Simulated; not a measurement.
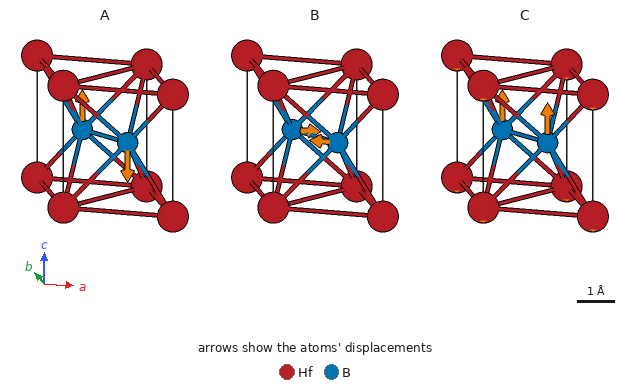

Modes of solid HfB2, space group P6/mmm (No. 191), at the zone centre (one member of each degenerate set). Displacements are drawn as orange arrows; their common scale and sign are arbitrary. A ball-and-stick model of the cell of the calculation, seen slightly off an axis.

Level of theory: DFT PBE, scalar-relativistic, plane waves, PAW.

The frequencies depend somewhat on the k-mesh and the smearing.

Question: Which are infrared-active and which Raman-active?

Answer: A is B₁g, silent by symmetry (neither infrared- nor Raman-active) (534 cm⁻¹). B is E₂g, Raman-active by symmetry (797 cm⁻¹). C is A₂u, infrared-active by symmetry (462 cm⁻¹). The crystal has a centre of inversion, so no mode is both. In a metal the free carriers screen the infrared response.

Cost: the PBE phonon run behind this took 5.3 min on one thread of Arm Neoverse N1, with a peak memory of 1.6 GiB. The host was shared, so the time is rough. The program was a development build.
